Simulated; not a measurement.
System: PtS2 (slab).

```xyz
12
Lattice="7.1666 0.0000 0.0000 -3.5833 6.2065 0.0000 0.0000 0.0000 18.4127" Properties=species:S:1:pos:R:3 pbc="T T T"
S     1.7916    1.0344    8.0000
S     0.0000    4.1377    8.0000
S     5.3749    1.0344    8.0000
S     3.5833    4.1377    8.0000
Pt    0.0000    0.0000    9.2178
Pt   -1.7917    3.1032    9.2178
Pt    3.5833    0.0000    9.2178
Pt    1.7917    3.1032    9.2178
S     0.0000    2.0688   10.4356
S    -1.7916    5.1720   10.4356
S     3.5833    2.0688   10.4356
S     1.7917    5.1720   10.4356
```

Level of theory: DFT PBE+D3(BJ), scalar-relativistic, plane waves, PAW.

Question: What will maps of the valence pseudo-density and electron localisation function show?

Answer: Pt–S (2.40 Å): the density is about 0.66 e/Å³ at the midpoint; the ELF peaks at about 0.90 in the valence shell of S, 0.8 Å from its nucleus, and is about 0.45 at the midpoint.

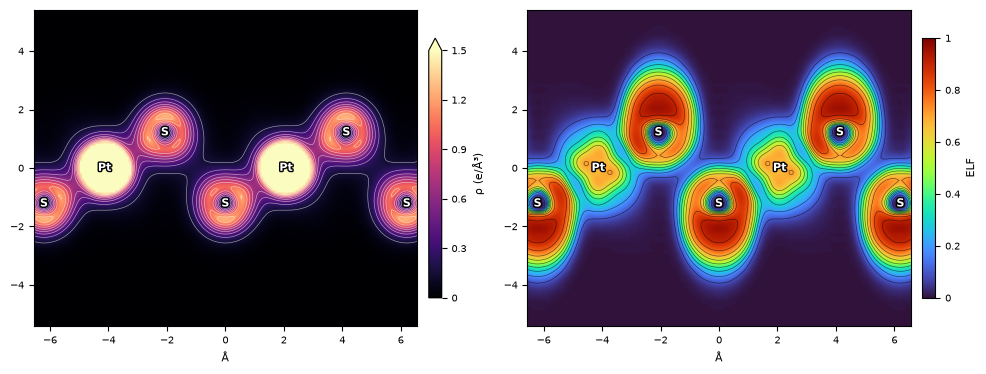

Computed valence pseudo-density and electron localisation function on the (110) plane of the calculation cell, a cut from vacuum to vacuum, in this order. 

The density is the valence pseudo-density of a PAW calculation; it isn't the true density close to the nuclei.

Cost: a run of the PBE+D3(BJ) relaxation behind this (12 atoms in its input) took 19 s on 2 threads of Intel Xeon Platinum 8488C (Sapphire Rapids), with a peak memory of 1.1 GiB. Launch command: `dft run input.yaml --threads 2 --pin off --max-ram 5120MiB --backend cpu --events-out ev --progress --plain --runs-dir out`. The host was shared, so the time is rough. The program was a development build.
